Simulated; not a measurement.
# CoTe2 (Mattagamite) (Pnnm): further runs

One crystal, CoTe2 (Mattagamite), is run at these levels: RPBE, revPBE; tasks: band structure.

Program: an electronic-structure code. These are calculated values, not measurements. Logs are shortened: lines on timing, memory, paths and dates and some standing lists are left out, and cuts for length are marked.

### 1 The structure

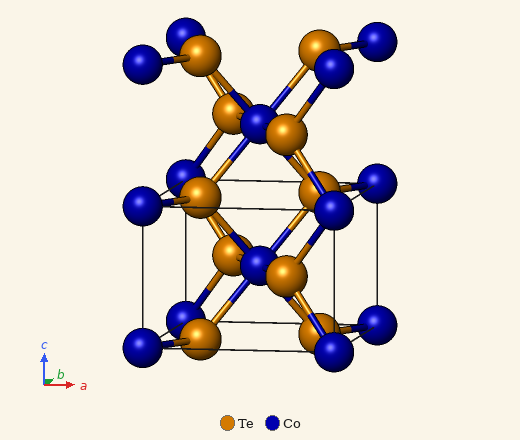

The structure, seen slightly off an axis (tellurium orange, cobalt blue).

### 2 Band structure, RPBE, collinear spin, ferromagnetic start

Input file input.yaml:

```yaml
crystal:
  lattice:
    - [5.301, 0.0, 0.0]
    - [0.0, 6.298, 0.0]
    - [0.0, 0.0, 3.882]
  atoms:
    - { symbol: Te, position: [0.72, 0.14, 0.5] }
    - { symbol: Te, position: [0.78, 0.64, 0.0] }
    - { symbol: Te, position: [0.28, 0.86, 0.5] }
    - { symbol: Te, position: [0.22, 0.36, 0.0] }
    - { symbol: Co, position: [0.5, 0.5, 0.5], spin: 2.0 }
    - { symbol: Co, position: [0.0, 0.0, 0.0], spin: 2.0 }
hamiltonian:
  xc: rpbe
  pseudopotentials: { kind: paw }
magnetization:
  spin_polarized: true
kpoints:
  mp_grid: { grid: [5, 4, 7] }
  band_path:
    path:
      - [[0.0, 0.0, 0.0], [0.0, 0.0, 0.5], [0.5, 0.0, 0.5], [0.5, 0.0, 0.0], [0.0, 0.0, 0.0], [0.0, 0.5, 0.0], [0.0, 0.5, 0.5], [0.5, 0.5, 0.5], [0.5, 0.5, 0.0], [0.0, 0.5, 0.0]]
      - [[0.5, 0.0, 0.0], [0.5, 0.5, 0.0]]
      - [[0.0, 0.5, 0.5], [0.0, 0.0, 0.5]]
      - [[0.5, 0.0, 0.5], [0.5, 0.5, 0.5]]
    npoints: 14
scf:
  occupations: { method: fermi_dirac, width: 0.05 }
  n_extra_bands: 15
output:
  forces: true
  stress: true
  eigenvalues: true
  fatbands: true
```

Potentials or basis: built-in PAW.

The run is started by

```console
> dft run input.yaml --threads 2 --pin off --max-ram 5632MiB --backend cpu --events-out ev --progress --plain --runs-dir out
```

What it wrote:

```text
Warning: RAYON_NUM_THREADS=2 ignored (pool sized by the plan → 2); use --threads N
scf.n_extra_bands = 15 over 49 filled bands (N_el = 98.0): the run solves 64 bands
Engine: dft, x86_64-unknown-linux-gnu
Pseudopotentials: kind: paw
Pseudopotential: Te, paw, valence charge 16, recommended cutoff 420 eV (normal), Te.paw
Pseudopotential: Co, paw, valence charge 17, recommended cutoff 420 eV (normal), Co.paw
Functional definition: RPBE
  parameter kappa = 0.804
  parameter beta = 0.06672455060314922
  exchange = rpbe_x(kappa = kappa, mu = beta*pi^2/3)
  correlation = pbe_c(beta = beta)
Crystal: 6 atoms, lattice volume = 129.603 Å³
Basis set: ecut = 420 eV, 2557 PW (Γ), exchange–correlation on 72×90×54 points (8 copies of the dense FFT grid, shifted against one another)
Bands: 64, of which v1, the nominal top of the filled ones, is band 49 counted from 1 (48 counted from 0)
Symmetry: 8 space group operations
Space group: Pnnm (ITA 58), of the structure as read, at distance tolerance 5.1e-5 Å
Magnetic group: BNS 58.393 (UNI 491), of the structure as read, at distance tolerance 5.1e-5 Å
k-points: 36 of 140
Non-local potential: Te, projectors of the file, l = 0: 2, l = 1: 2, l = 2: 2, l = 3: 2
Non-local potential: Co, projectors of the file, l = 0: 3, l = 1: 2, l = 2: 3, l = 3: 1
PAW form: soft (Blöchl's): semilocal exchange-correlation on the pseudo side does not see the compensation charge
PAW frozen core: Te, regenerated for the run's functional, and the local potential with it (the file was generated under x = pbe(κ = 0.804, μ = 0.2195149727645171), c = pbe(β = 0.06672455060314922))
PAW frozen core: Co, regenerated for the run's functional, and the local potential with it (the file was generated under x = pbe(κ = 0.804, μ = 0.2195149727645171), c = pbe(β = 0.06672455060314922))
PAW one-centre angular grid: Te, 590 points (default); XC on 64 Gauss nodes
PAW one-centre angular grid: Co, 590 points (default); XC on 64 Gauss nodes
Initial density: superposition of atomic densities (chi_scale 0.1, normalization cell)
Starting moments: Σ|m| = 4 μB on 2 of 6 sites
Initial wavefunctions: pseudopotential atomic-orbital guess
Functional: x = rpbe, c = pbe(β = 0.06672455060314922)
[... 26 lines left out ...]
Free energy (F): -38218.059452 eV
Harris-Foulkes:  -38218.059452 eV  (|F-HF|=2.84e-8)
Internal energy: -38218.027314 eV  (E = F + TS)
E sigma→0 (E₀):  -38218.043383 eV
Entropy (-TS):   -0.032139 eV (-5.356 meV/atom)
Fermi energy:    13.732415 eV
--- Per-component energies (eV) ---
  E_band       = -1443.532993
  E_kinetic    = 1633.387662
  E_local      = -11607.945497  (includes V_loc(G=0)·N_el)
  E_nonlocal   = -326.961455
  E_hartree    = 6096.580064
  E_xc         = -817.019474
  E_vxc        = -827.993271  (∫ρ·V_xc dr)
  E_paw        = -21732.781735  (= ΣΔE_a)
  E_vpaw       = -2507.198542  (= ΣTr[D̂ρ^β])
  E_aug_tail   = -0.000552  (compensation charges beyond the density's cutoff)
  E_ewald      = -11463.037749
  E_core_change = -0.248577  (= ΣΔE_core)
  E_smearing   = -0.032139  (= −TS)
  E_closure    = 0.000000  (closes the sum)
  Σ components = -38218.059452   (vs F -38218.059452, Δ=0.00e0)
--- Forces (eV/Å), atoms counted from 1 ---
  atom   1  Te     0.27748097    -0.11544433     0.00000000
  atom   2  Te    -0.27748097    -0.11544433     0.00000000
  atom   3  Te    -0.27748097     0.11544433     0.00000000
  atom   4  Te     0.27748097     0.11544433     0.00000000
  atom   5  Co     0.00000000     0.00000000     0.00000000
  atom   6  Co     0.00000000    -0.00000000     0.00000000
  max |Σ_I F_I| component: 5.55e-17 eV/Å
--- Stress (GPa, compression-positive) ---
        4.327861       0.000000      -0.000000
        0.000000       4.501168      -0.000000
       -0.000000      -0.000000       4.263092
  P = ⅓ Tr σ = 4.3640 GPa (43.640 kbar)
--- Band table (eV; the first three rows and the last of 72) ---
  k-point 0 ↑: bands = ["-81.7865", "-81.7865", "-45.1166", "-45.1165", "-45.0007", "-45.0007", "-44.9536", "-44.9535", "-24.1137", "-24.1108", "-24.0601", "-24.0528", "-24.0464", "-24.0399", "-24.0358", "-24.0339", "-24.0323", "-24.0278", "-24.0208", "-24.0141", "-23.9604", "-23.9547", "-23.9541", "-23.9524", "-23.9486", "-23.9461", "-23.9455", "-23.9437", "-0.7552", "1.7426", "2.1886", "2.8551", "6.7292", "7.9263", "9.2868", "9.2933", "10.1874", "10.2157", "10.3156", "10.3922", "10.4048", "11.5839", "11.6999", "11.7481", "11.7568", "11.9754", "12.0972", "12.9717", "13.2261", "14.7735", "15.0573", "15.4725", "15.5332", "16.2137", "16.7265", "17.6733", "18.8403", "18.8436", "19.0773", "20.1334", "20.3949", "20.9575", "22.3113", "22.6475"]
  k-point 1 ↑: bands = ["-81.7865", "-81.7864", "-45.1166", "-45.1165", "-45.0007", "-45.0007", "-44.9537", "-44.9536", "-24.1133", "-24.1107", "-24.0598", "-24.0532", "-24.0464", "-24.0392", "-24.0355", "-24.0352", "-24.0323", "-24.0285", "-24.0200", "-24.0143", "-23.9591", "-23.9547", "-23.9534", "-23.9522", "-23.9475", "-23.9467", "-23.9447", "-23.9446", "-0.5958", "1.7399", "2.2880", "2.9046", "6.9117", "7.9109", "9.1594", "9.3392", "9.4890", "10.0538", "10.3279", "10.4005", "10.6207", "11.3746", "11.5582", "11.6781", "11.7445", "11.7574", "12.2764", "12.8947", "13.0909", "13.9212", "14.4750", "15.2825", "15.3409", "16.0439", "17.3814", "17.6660", "18.3136", "20.0220", "20.2927", "20.4227", "20.6494", "20.9930", "21.9724", "22.0748"]
  k-point 2 ↑: bands = ["-81.7865", "-81.7864", "-45.1165", "-45.1165", "-45.0007", "-45.0006", "-44.9540", "-44.9539", "-24.1125", "-24.1108", "-24.0589", "-24.0544", "-24.0458", "-24.0380", "-24.0375", "-24.0347", "-24.0328", "-24.0302", "-24.0183", "-24.0147", "-23.9562", "-23.9543", "-23.9520", "-23.9515", "-23.9478", "-23.9472", "-23.9449", "-23.9429", "-0.1412", "1.6240", "2.5483", "3.0043", "7.3670", "7.7135", "8.9481", "9.1479", "9.2957", "9.6304", "9.6861", "10.2998", "10.5654", "11.0802", "11.4343", "11.4936", "11.7174", "11.8347", "12.3192", "12.4621", "13.2841", "13.3042", "13.5207", "14.5313", "14.7989", "15.4489", "16.5581", "18.5502", "19.3099", "19.7589", "20.0755", "21.6160", "21.9315", "22.3996", "22.7418", "23.0393"]
  k-point 35 ↓: bands = ["-80.9438", "-80.9438", "-44.2999", "-44.2999", "-44.1566", "-44.1566", "-44.1330", "-44.1330", "-24.1016", "-24.1016", "-24.0530", "-24.0530", "-24.0328", "-24.0328", "-24.0269", "-24.0269", "-24.0231", "-24.0231", "-24.0101", "-24.0101", "-23.9517", "-23.9517", "-23.9468", "-23.9468", "-23.9452", "-23.9452", "-23.9412", "-23.9412", "1.3933", "1.3933", "2.2953", "2.2953", "7.0278", "7.0278", "7.7481", "7.7481", "10.5101", "10.5101", "10.9783", "10.9783", "11.3301", "11.3301", "11.9417", "11.9417", "12.4461", "12.4461", "12.5147", "12.5147", "14.1599", "14.1599", "14.6200", "14.6200", "15.3022", "15.3022", "17.7375", "17.7375", "18.4142", "18.4142", "20.0245", "20.0245", "20.9611", "20.9611", "23.2393", "23.2393"]
```

Wall time 64 s (2 threads of AMD EPYC 7R13 (Zen 3), shared host); peak memory 1.4 GiB.

Results:

```yaml
Free_energy: -38218.0595 eV
Pressure: 4.4 GPa
Largest_force: 0.301 eV/Å
Band_gap_on_the_k_mesh: none (metal or under the smearing width)
Net_moment: 1.48 μB per cell
Absolute_moment: 1.68 μB per cell
Site_moments: Te +0.01; Co +0.71 μB
```

Forces in eV/Å, atoms in the order of the input:
```
Te   0.277 -0.115  0.000
Te  -0.277 -0.115  0.000
Te  -0.277  0.115  0.000
Te   0.277  0.115  0.000
Co   0.000  0.000  0.000
Co   0.000  0.000  0.000
```

Levels at the corners of the path, in eV from the Fermi level:
Spin up:
```tsv
point	band 47	band 48	band 49	band 50	band 51	band 52	band 53	band 54
Γ	-1.64	-0.76	-0.51	1.04	1.32	1.74	1.80	2.48
X	-1.65	-1.65	-0.33	-0.33	-0.08	-0.08	0.47	0.47
S	-1.62	-1.62	-0.71	-0.71	1.09	1.09	1.90	1.90
Y	-1.07	-1.07	0.63	0.63	0.80	0.80	1.28	1.28
Γ	-1.64	-0.76	-0.51	1.04	1.32	1.74	1.80	2.48
Z	-1.40	-1.40	-0.24	-0.24	1.23	1.23	1.70	1.70
U	-1.66	-1.66	-1.15	-1.15	0.34	0.34	1.73	1.73
R	-1.62	-1.62	0.37	0.37	0.43	0.43	0.66	0.66
T	-1.50	-1.50	-0.62	-0.62	0.56	0.56	1.40	1.40
Z	-1.40	-1.40	-0.24	-0.24	1.23	1.23	1.70	1.70
Y	-1.07	-1.07	0.63	0.63	0.80	0.80	1.28	1.28
T	-1.50	-1.50	-0.62	-0.62	0.56	0.56	1.40	1.40
U	-1.66	-1.66	-1.15	-1.15	0.34	0.34	1.73	1.73
X	-1.65	-1.65	-0.33	-0.33	-0.08	-0.08	0.47	0.47
S	-1.62	-1.62	-0.71	-0.71	1.09	1.09	1.90	1.90
R	-1.62	-1.62	0.37	0.37	0.43	0.43	0.66	0.66
```
Spin down:
```tsv
point	band 46	band 47	band 48	band 49	band 50	band 51
Γ	-1.33	-1.01	-0.51	0.00	1.09	1.83
X	-1.33	-1.24	-1.24	0.32	0.32	0.53
S	-1.23	-1.16	-1.16	0.08	0.08	1.13
Y	-1.28	-0.72	-0.72	0.78	0.78	1.27
Γ	-1.33	-1.01	-0.51	0.00	1.09	1.83
Z	-1.31	-0.97	-0.97	0.16	0.16	1.51
U	-1.74	-1.24	-1.24	-0.24	-0.24	0.81
R	-1.22	-1.20	-1.20	0.53	0.53	0.94
T	-1.50	-1.41	-1.41	0.01	0.01	1.14
Z	-1.31	-0.97	-0.97	0.16	0.16	1.51
Y	-1.28	-0.72	-0.72	0.78	0.78	1.27
T	-1.50	-1.41	-1.41	0.01	0.01	1.14
U	-1.74	-1.24	-1.24	-0.24	-0.24	0.81
X	-1.33	-1.24	-1.24	0.32	0.32	0.53
S	-1.23	-1.16	-1.16	0.08	0.08	1.13
R	-1.22	-1.20	-1.20	0.53	0.53	0.94
```

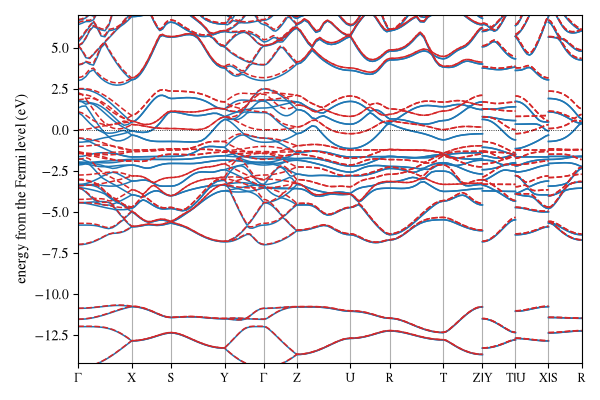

Bands along the path; spin up solid blue, spin down dashed red. Deeper bands lie below the picture.

Caveat: spin-orbit coupling is left out, which moves the levels of the heavy elements; the PAW data sets come from PBE, with cores solved anew for the run's functional, which leaves a small shift of forces and pressure.

### 3 Band structure, revPBE, collinear spin, ferromagnetic start

Changes to input.yaml since step 2:

```diff
@@ -13,3 +13,3 @@
 hamiltonian:
-  xc: rpbe
+  xc: revpbe
   pseudopotentials: { kind: paw }
```

Potentials or basis: built-in PAW.

The run is started by

```console
> dft run input.yaml --threads 2 --pin off --max-ram 5632MiB --backend cpu --events-out ev --progress --plain --runs-dir out
```

What it wrote:

```text
Warning: RAYON_NUM_THREADS=2 ignored (pool sized by the plan → 2); use --threads N
scf.n_extra_bands = 15 over 49 filled bands (N_el = 98.0): the run solves 64 bands
[... 92 lines left out ...]
  k-point 2 ↑: bands = ["-81.7438", "-81.7438", "-45.0995", "-45.0995", "-44.9761", "-44.9761", "-44.9323", "-44.9322", "-24.1286", "-24.1269", "-24.0751", "-24.0706", "-24.0620", "-24.0542", "-24.0537", "-24.0508", "-24.0490", "-24.0462", "-24.0346", "-24.0310", "-23.9733", "-23.9715", "-23.9691", "-23.9687", "-23.9650", "-23.9643", "-23.9620", "-23.9600", "-0.1743", "1.5896", "2.5129", "2.9682", "7.3394", "7.6857", "8.9252", "9.1257", "9.2721", "9.6054", "9.6628", "10.2801", "10.5484", "11.0560", "11.4245", "11.4825", "11.7071", "11.8255", "12.3107", "12.4503", "13.2774", "13.2969", "13.5078", "14.5145", "14.7778", "15.4230", "16.5279", "18.5209", "19.2809", "19.7318", "20.0454", "21.5884", "21.9017", "22.3719", "22.7126", "22.9982"]
  k-point 35 ↓: bands = ["-80.9458", "-80.9458", "-44.3260", "-44.3260", "-44.1787", "-44.1787", "-44.1563", "-44.1563", "-24.1181", "-24.1181", "-24.0695", "-24.0695", "-24.0494", "-24.0494", "-24.0434", "-24.0434", "-24.0396", "-24.0396", "-24.0267", "-24.0267", "-23.9690", "-23.9690", "-23.9641", "-23.9641", "-23.9624", "-23.9624", "-23.9584", "-23.9584", "1.3580", "1.3580", "2.2596", "2.2596", "6.9988", "6.9988", "7.7174", "7.7174", "10.4727", "10.4727", "10.9386", "10.9386", "11.3008", "11.3008", "11.9082", "11.9082", "12.4116", "12.4116", "12.4844", "12.4844", "14.1173", "14.1173", "14.5750", "14.5750", "15.2584", "15.2584", "17.7009", "17.7009", "18.3797", "18.3797", "19.9957", "19.9957", "20.9288", "20.9288", "23.2071", "23.2071"]
```

It took 66 s on 2 threads of AMD EPYC 7R13 (Zen 3), shared host; peak memory 1.4 GiB.

What came out:

* Free energy: -38205.1117 eV
* Pressure: 3.7 GPa
* Largest force: 0.313 eV/Å
* Band gap on the k mesh: none (metal or under the smearing width)
* Net moment: 1.40 μB per cell
* Absolute moment: 1.59 μB per cell
* Site moments: Te +0.01; Co +0.67 μB

Forces on the atoms (eV/Å):
```
Te   0.294 -0.107  0.000
Te  -0.294 -0.107  0.000
Te  -0.294  0.107  0.000
Te   0.294  0.107  0.000
Co   0.000  0.000  0.000
Co   0.000  0.000  0.000
```

Stress tensor (GPa, compression positive):
```
3.69 0.00 0.00
0.00 3.76 0.00
0.00 0.00 3.57
```

Levels at the corners of the path, in eV from the Fermi level:
Spin up:
| point | band 46 | band 47 | band 48 | band 49 | band 50 | band 51 | band 52 | band 53 | band 54 | band 55 |
| --- | --- | --- | --- | --- | --- | --- | --- | --- | --- | --- |
| Γ | -1.73 | -1.61 | -0.73 | -0.50 | 1.04 | 1.35 | 1.76 | 1.82 | 2.48 | 3.00 |
| X | -1.79 | -1.63 | -1.63 | -0.30 | -0.30 | -0.06 | -0.06 | 0.49 | 0.49 | 3.04 |
| S | -1.78 | -1.60 | -1.60 | -0.68 | -0.68 | 1.09 | 1.09 | 1.92 | 1.92 | 5.65 |
| Y | -1.57 | -1.05 | -1.05 | 0.64 | 0.64 | 0.82 | 0.82 | 1.29 | 1.29 | 3.75 |
| Γ | -1.73 | -1.61 | -0.73 | -0.50 | 1.04 | 1.35 | 1.76 | 1.82 | 2.48 | 3.00 |
| Z | -1.73 | -1.38 | -1.38 | -0.23 | -0.23 | 1.24 | 1.24 | 1.72 | 1.72 | 4.01 |
| U | -2.19 | -1.63 | -1.63 | -1.11 | -1.11 | 0.35 | 0.35 | 1.74 | 1.74 | 3.62 |
| R | -1.61 | -1.60 | -1.60 | 0.38 | 0.38 | 0.45 | 0.45 | 0.68 | 0.68 | 4.25 |
| T | -1.51 | -1.49 | -1.49 | -0.59 | -0.59 | 0.58 | 0.58 | 1.41 | 1.41 | 3.81 |
| Z | -1.73 | -1.38 | -1.38 | -0.23 | -0.23 | 1.24 | 1.24 | 1.72 | 1.72 | 4.01 |
| Y | -1.57 | -1.05 | -1.05 | 0.64 | 0.64 | 0.82 | 0.82 | 1.29 | 1.29 | 3.75 |
| T | -1.51 | -1.49 | -1.49 | -0.59 | -0.59 | 0.58 | 0.58 | 1.41 | 1.41 | 3.81 |
| U | -2.19 | -1.63 | -1.63 | -1.11 | -1.11 | 0.35 | 0.35 | 1.74 | 1.74 | 3.62 |
| X | -1.79 | -1.63 | -1.63 | -0.30 | -0.30 | -0.06 | -0.06 | 0.49 | 0.49 | 3.04 |
| S | -1.78 | -1.60 | -1.60 | -0.68 | -0.68 | 1.09 | 1.09 | 1.92 | 1.92 | 5.65 |
| R | -1.61 | -1.60 | -1.60 | 0.38 | 0.38 | 0.45 | 0.45 | 0.68 | 0.68 | 4.25 |
Spin down:
```tsv
point	band 45	band 46	band 47	band 48	band 49	band 50	band 51	band 52
Γ	-1.42	-1.33	-1.02	-0.50	-0.02	1.09	1.82	2.16
X	-1.33	-1.33	-1.23	-1.23	0.31	0.31	0.52	0.52
S	-1.23	-1.23	-1.16	-1.16	0.06	0.06	1.13	1.13
Y	-1.28	-1.28	-0.72	-0.72	0.78	0.78	1.26	1.26
Γ	-1.42	-1.33	-1.02	-0.50	-0.02	1.09	1.82	2.16
Z	-1.31	-1.31	-0.97	-0.97	0.15	0.15	1.50	1.50
U	-1.74	-1.74	-1.23	-1.23	-0.26	-0.26	0.80	0.80
R	-1.22	-1.22	-1.20	-1.20	0.53	0.53	0.93	0.93
T	-1.50	-1.50	-1.42	-1.42	-0.01	-0.01	1.13	1.13
Z	-1.31	-1.31	-0.97	-0.97	0.15	0.15	1.50	1.50
Y	-1.28	-1.28	-0.72	-0.72	0.78	0.78	1.26	1.26
T	-1.50	-1.50	-1.42	-1.42	-0.01	-0.01	1.13	1.13
U	-1.74	-1.74	-1.23	-1.23	-0.26	-0.26	0.80	0.80
X	-1.33	-1.33	-1.23	-1.23	0.31	0.31	0.52	0.52
S	-1.23	-1.23	-1.16	-1.16	0.06	0.06	1.13	1.13
R	-1.22	-1.22	-1.20	-1.20	0.53	0.53	0.93	0.93
```

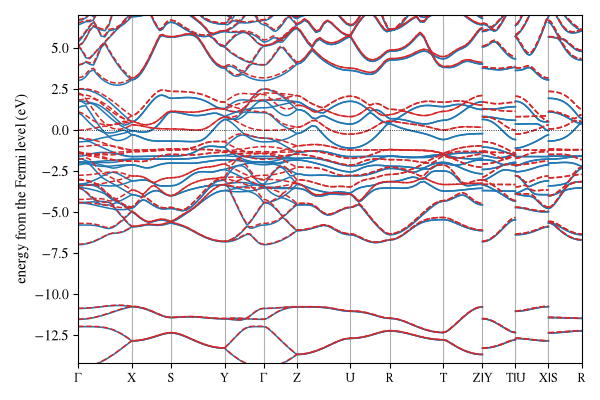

Bands along the path; spin up solid blue, spin down dashed red. Deeper bands lie below the picture.

Caveat: spin-orbit coupling is left out, which moves the levels of the heavy elements; the PAW data sets come from PBE, with cores solved anew for the run's functional, which leaves a small shift of forces and pressure.
